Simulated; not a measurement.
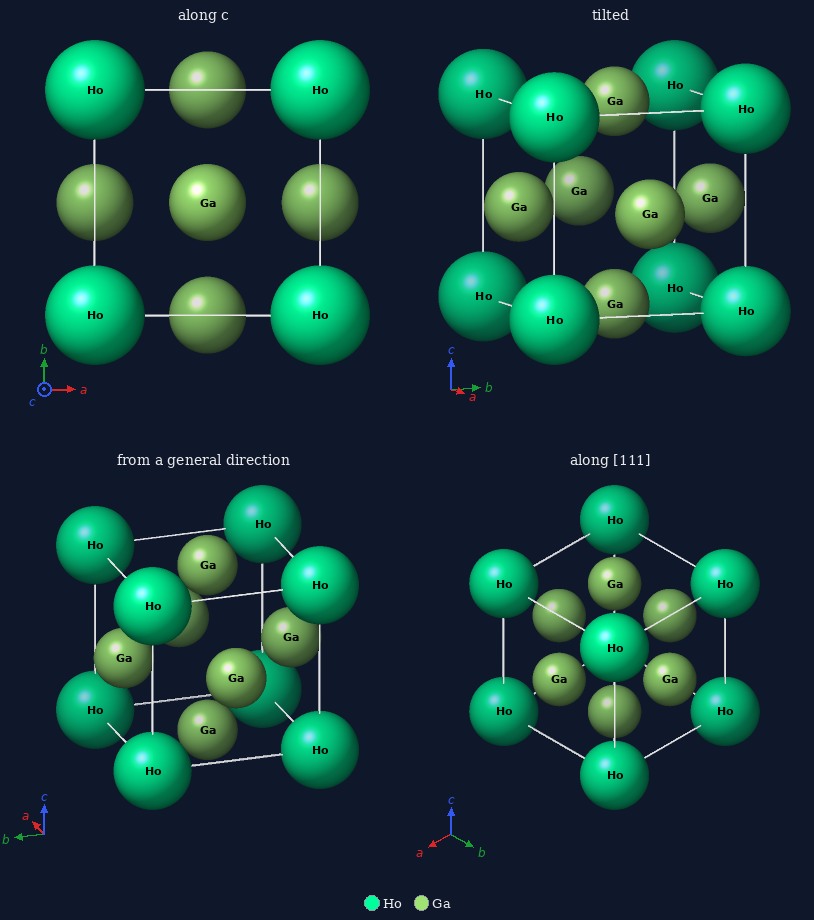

The image is a spheres-only drawing of a crystal, viewed along the c axis, slightly off an axis, from a general direction and along [111]. The lines enclose the conventional unit cell; boundary atoms appear with their images.

Lattice parameters: a = 4.18 Å, b = 4.18 Å, c = 4.18 Å, α = 90.00°, β = 90.00°, γ = 90.00°.

> Count the atoms and give the formula.

HoGa3. The cell holds 1 Ho, 3 Ga, counting shared atoms by their share.

> Which space group does it belong to?

Pm-3m (No. 221), with Ho on 1a and Ga on 3c.

> Which prototype does it follow?

Cu₃Au (L1₂) type.

Note that this is a structure as deposited in the Crystallography Open Database, scaled to 96.5 % of the listed volume, and that it hasn't been relaxed. It went into a calculation with the program.

At this level of theory the cell isn't at rest (compressed, at 4 GPa), so its distances can differ from those at equilibrium, the more so the softer the solid.

The run behind this (8 atoms in its input) took 6.6 min (wall time) on one thread (processor not recorded). The program was a development build.
